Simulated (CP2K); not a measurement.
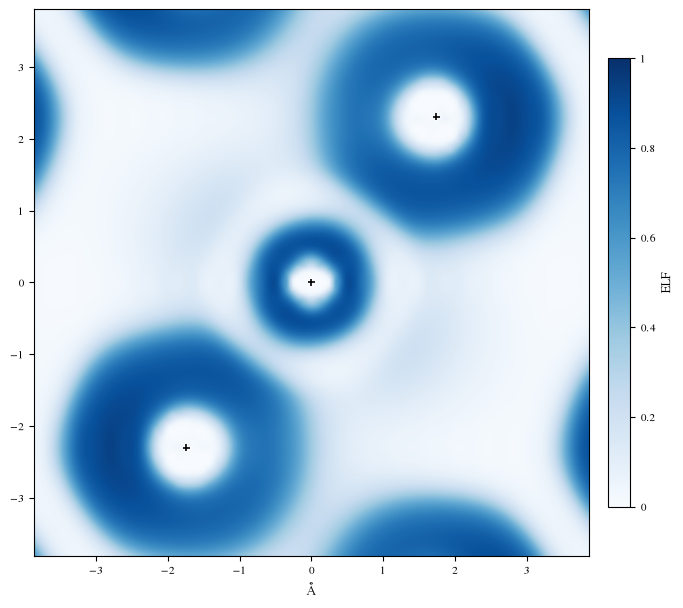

The electron localisation function on a plane through atoms (crosses mark nuclei in the plane).

Theory: Kohn-Sham DFT of a periodic cell, PBEsol, GTH-PBE with UZH-TZVP basis (CP2K).

Candidates:
A. GaP, a = 5.45 Å, b = 5.45 Å, c = 5.45 Å, α = 90.00°, β = 90.00°, γ = 90.00°. Space group F-43m.
B. HfTe$_{2}$, a = 3.99 Å, b = 3.99 Å, c = 7.03 Å, α = 90.00°, β = 90.00°, γ = 120.00°. Space group P-3m1; a cell that goes back to a database of computed crystals (as listed there, or changed since), not necessarily the ambient phase.
C. Mo, a = 3.17 Å, b = 3.17 Å, c = 3.17 Å, α = 90.00°, β = 90.00°, γ = 90.00°. Space group Im-3m; a cell that goes back to a database of computed crystals (as listed there, or changed since), not necessarily the ambient phase; computed pressure about −7 GPa in this cell.

**Which system is this?**

Candidate B: HfTe$_{2}$ on the (110) plane of the conventional cell, which holds Hf and Te. Hf–Te (2.89 Å): the ELF is about 0.60 at the midpoint.

Run times: 3 timed runs behind this (PBEsol single point) took 26 s to 1.9 min of wall time each, on one thread of Arm Neoverse V2. Launch command of the longest: `OMP_NUM_THREADS=1 cp2k.psmp -i mo_scf.inp -o mo_scf.out`. The hosts were shared with other jobs, which can slow a run.
